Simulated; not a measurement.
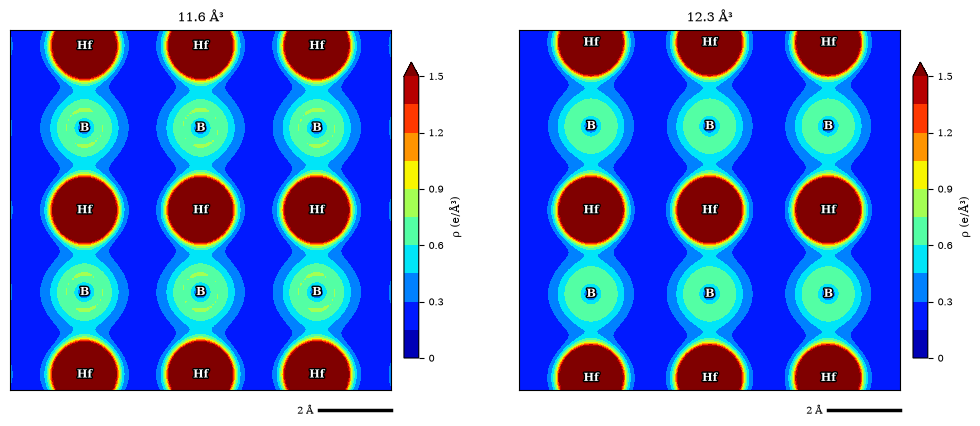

HfB. The valence electron density of cells scaled evenly to different volumes (given per atom above each panel), on the (011̄) plane of each (indices in the axes of the cell below), at one length scale and on one colour scale.

Level of theory: Kohn-Sham DFT of a periodic cell, PBE, built-in PAW.

Core electrons are frozen (PAW), and the valence fields are smoothed inside the atomic spheres.

The largest cell:

```xyz
2
Lattice="0.0000 2.3100 2.3100 2.3100 0.0000 2.3100 2.3100 2.3100 0.0000" Properties=species:S:1:pos:R:3 pbc="T T T"
Hf    2.3100    2.3100    2.3100
B     0.0000    0.0000    0.0000
```

| volume (Å³/atom) | Hf–B contact in the plane (Å) | ρ at its midpoint (e/Å³) | pressure (GPa) | 
| --- | --- | --- | --- |
| 11.59 | 2.263 | 0.558 | 48.4 | 
| 11.83 | 2.279 | ? | ? | 
| 12.33 | 2.310 | 0.506 | 29.6 | 

What values belong in the row with question marks?

Answer. Over the known rows ln ρ falls by 2.08 per Å of Hf–B distance (the line through the two), which gives 0.540 e/Å³ at 2.279 Å; the calculation gives 0.540 e/Å³. For the pressure, a straight line in volume between the neighbouring rows gives 42.3 GPa; the calculation gives 41.5, lower because pressure rises ever faster on compression.

Timing: 3 timed runs behind this (PBE single point; inputs of 2 atoms) needed 2.2 to 2.8 s of wall time each, on one thread of Intel Xeon at 2.3 GHz. Launch command: `dft run input.yaml --threads 1 --pin off --max-ram 3584MiB --backend cpu --events-out ev --progress --plain --runs-dir out`. The hosts were shared, and the program was a development build.
